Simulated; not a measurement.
# Calculations on EuZn₂P₂

**1. Relaxation**

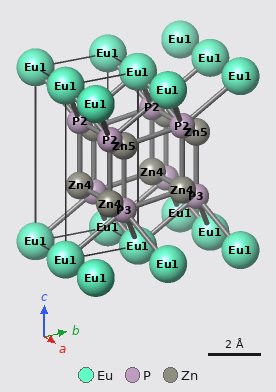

Crystalline EuZn2P2 (built on the EuZn2P2-type type), before the relaxation. The picture is a ball-and-stick view of the cell of the calculation, repeated 2 × 2 × 1 with one cell outlined, seen slightly off an axis.

The calculation used an electronic-structure code, DFT r2SCAN, scalar-relativistic, plane waves, PAW.

Input file:
```yaml
crystal:
  lattice:
    - [4.0842429839, 0.0, 0.0]
    - [-2.042121492, 3.5370581793, 0.0]
    - [0.0, 0.0, 6.857606368]
  atoms:
    - { symbol: Eu, position: [0.0, 0.0, 0.0], spin: 7.0 }
    - { symbol: P, position: [0.6666666667, 0.3333333333, 0.7332709854] }
    - { symbol: P, position: [0.3333333333, 0.6666666667, 0.2667290146] }
    - { symbol: Zn, position: [0.6666666667, 0.3333333333, 0.3643455269] }
    - { symbol: Zn, position: [0.3333333333, 0.6666666667, 0.6356544731] }
basis:
  ecutwfc: 500
  ecutrho_ratio: 4
kpoints:
  mp_grid: { grid: [8, 8, 4] }
hamiltonian:
  xc: r2scan
scf:
  occupations: { method: gaussian, width: 0.05 }
output:
  forces: true
  stress: true
  eigenvalues: true
  populations: true
magnetization:
  spin_polarized: true
relax:
  f_tol: 0.02
  max_steps: 40
  cell: { stress_tol: 0.2, fix: [volume] }
```

Run as
```bash
dft run input.yaml --threads 4 --pin off --max-ram 7168MiB --backend cpu --events-out ev --progress --plain --runs-dir out
```

Q: Where does the relaxation end?

A: The energy falls by 1.3 meV per atom in 1 accepted move (2 points after the start). The largest force component goes from 0.18 to 0.016 eV/Å. The pressure goes from −0.74 to −0.50 GPa. The SCF was repeated once at an unchanged geometry on a basis and grid sized afresh for the cell, which shifted the energy by less than 0.05 meV per atom at most. The largest moves relative to the cell, 0.023 Å, are those of P2 and P3. P2 goes along −c. Largest moves by element: P 0.023 Å, Zn 0.018 Å. Eu stays in place. The drawn cell changes at constant volume: a = b 4.084 → 4.065 Å (−0.5 %), c 6.858 → 6.922 Å (+0.9 %). Among the contacts that change: P2–Zn4 2.530 → 2.512 Å, Eu1–P2 2.984 → 3.000 Å, P2–Zn5 2.451 → 2.441 Å. The space group stays P-3m1 (No. 164). The run took 44 s on 4 threads of Arm Neoverse V2 (shared host), peak memory 0.83 GiB.

The end point in the same view:

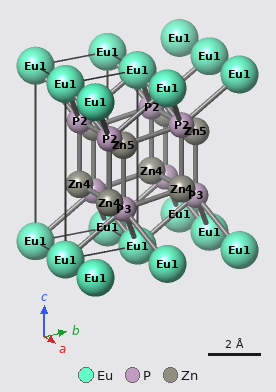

Limits of the set-up: 4f states are treated without a Hubbard U.

**2. Relaxation**

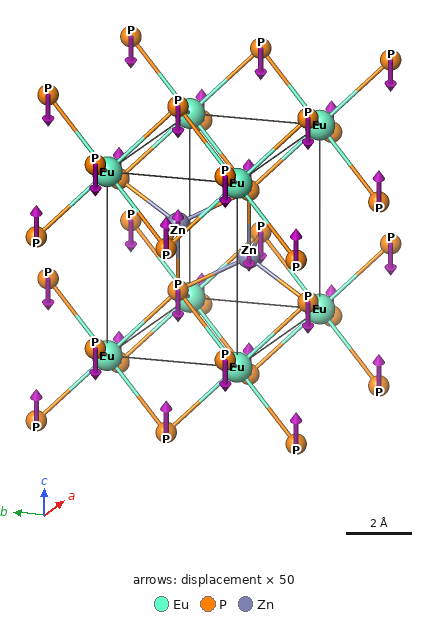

This is a relaxation of crystalline EuZn2P2 (built on the EuZn2P2-type type) (coarse preliminary run). The starting structure is drawn; purple arrows show the displacements (the part carried along by the change of the cell is left out), magnified 50 times.

The picture is a ball-and-stick view of the cell of the calculation, seen from a free direction.

Method: DFT PBE, scalar-relativistic, plane waves, PAW. Set-up: plane-wave cutoff 420 eV; k-point mesh 6 × 6 × 4; occupations gaussian; smearing width 0.05 eV; collinear spin; cell and atoms relaxed; force threshold 0.03 eV/Å; at most 60 steps.

**Which element moves most?**

Phosphorus: up to 0.024 Å, against 0.011 Å for zinc.

**What did the optimiser do to the structure, and how much energy did it gain?**

After 2 accepted moves (3 points after the start) the energy has fallen by 7.8 meV per cell of the calculation. The largest force component goes from 0.2 to 0.014 eV/Å. The pressure goes from 0.51 to 0.12 GPa. The SCF was repeated once at an unchanged geometry on a basis and grid sized afresh for the cell, which shifted the energy by 0.1 meV per cell of the calculation at most. The largest moves relative to the cell, 0.024 Å, are those of P atoms. By element the largest moves are P 0.024 Å, Zn 0.011 Å. Eu stays in place. Cell: a = b 4.064 → 4.084 Å (+0.5 %), c 6.911 → 6.858 Å (−0.8 %). Volume +0.2 %. Near-neighbour distances that change, for instance: P–Zn 2.514 → 2.530 Å, Eu–P 2.999 → 2.984 Å, P–Zn 2.438 → 2.451 Å. The space group stays P-3m1 (No. 164). The run took 15 s on 4 threads of Arm Neoverse V2, on a shared host, peak memory 0.56 GiB.

Limits of the set-up: 4f states are treated without a Hubbard U.

**3. A change**

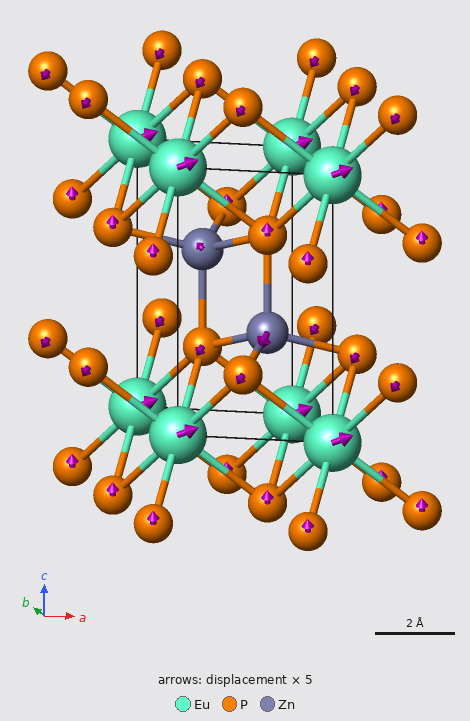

Solid EuZn$_{2}$P$_{2}$ (built on the EuZn2P2-type type). The purple arrows show how the atoms are displaced (without the part that the change of the cell carries along), magnified 5 times. Besides, the cell is strained by +0.8 % roughly along [3 2 0], −0.1 % along [1 −2 0], −1.3 % along [1 1 −3] (volume −0.5 %). Style: ball-and-stick. Shown: the cell of the calculation, slightly off an axis.

Method: DFT r2SCAN, scalar-relativistic, plane waves, PAW. Set-up: plane-wave cutoff 500 eV; k-point mesh 8 × 8 × 4; occupations gaussian; smearing width 0.05 eV; collinear spin.

Question: Describe the displacements and the computed response.

Answer: Atoms are displaced by up to 0.12 Å (root mean square over those that move 0.09 Å) relative to the cell: Eu 0.12 Å roughly along [3 0 1]. No relaxation follows. It costs 24.2 meV per atom. The pressure goes from −0.2 to 0.0 GPa. The principal stresses (compression positive) are 0.8 GPa along [−1 3 −2], −0.1 GPa roughly along [2 0 −1], −0.8 GPa roughly along [3 3 1]. The largest force is 0.78 eV/Å, on the Eu atom, along [−2 0 −1]. The forces mostly point back along the displacements (cosine −0.94). The absolute magnetisation stays at 7.16 μB per cell. Near-neighbour distances before and after: Eu–P 2.994 → 2.821 to 3.032 Å, P–Zn 2.511 → 2.564 to 2.649 Å, P–Zn 2.440 → 2.409 to 2.494 Å. The space group (tolerance 0.01 Å) goes from P-3m1 (No. 164) to P1 (No. 1).

Limits of the set-up: 4f states are treated without a Hubbard U.
